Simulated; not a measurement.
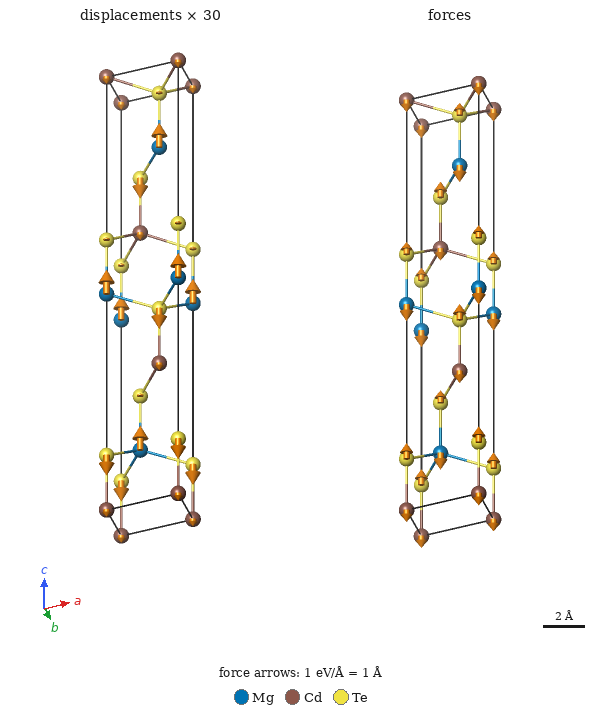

Left: a symmetric starting cell of MgCdTe₂, with orange arrows for the displacements applied to it (without the part that the change of the cell carries along). Right: the displaced structure with the computed forces. Besides, the cell is strained by −5.3 % along c and +0.7 % across it (volume −4.1 %). Style: ball-and-stick. Shown: the conventional cell (3 times the calculation's cell), from a free direction. Lengths and directions refer to the drawn axes.

Computed with DFT PBEsol, scalar-relativistic, plane waves, PAW. Settings: plane-wave cutoff 420 eV; k-point mesh 9 × 9 × 9; occupations gaussian; smearing width 0.02 eV; no spin polarisation.

Q: Describe the distortion and the response.

A: Atoms are displaced by up to 0.04 Å (root mean square over those that move 0.03 Å) relative to the cell: Cd 0.01 Å along −c, Mg 0.04 Å along +c. No relaxation follows. The starting cell wasn't computed here and needn't be at equilibrium, so the pressure needn't be due to the change alone. The pressure is 1.2 GPa (not all of it need come from the change, since the unchanged cell can be under pressure at this level too). The principal stresses (compression positive) are 5.4 GPa along c and −0.9 GPa across it. The largest force is 0.86 eV/Å, on the Mg atom, along −c. The forces point partly back along the displacements (cosine −0.65). Near-neighbour distances before and after: Mg–Te 2.805 → 2.617 to 2.832 Å, Cd–Te 2.837 → 2.665 to 2.830 Å. The space group stays R3m (No. 160).

The PBEsol single point behind this (4 atoms in its input) needed 57 s (wall time) on one thread (processor not recorded). The command was `dft run input.yaml --threads 1 --pin off --max-ram 1331MiB --backend cpu --events-out ev --progress --plain --runs-dir out`. The program was a development build.
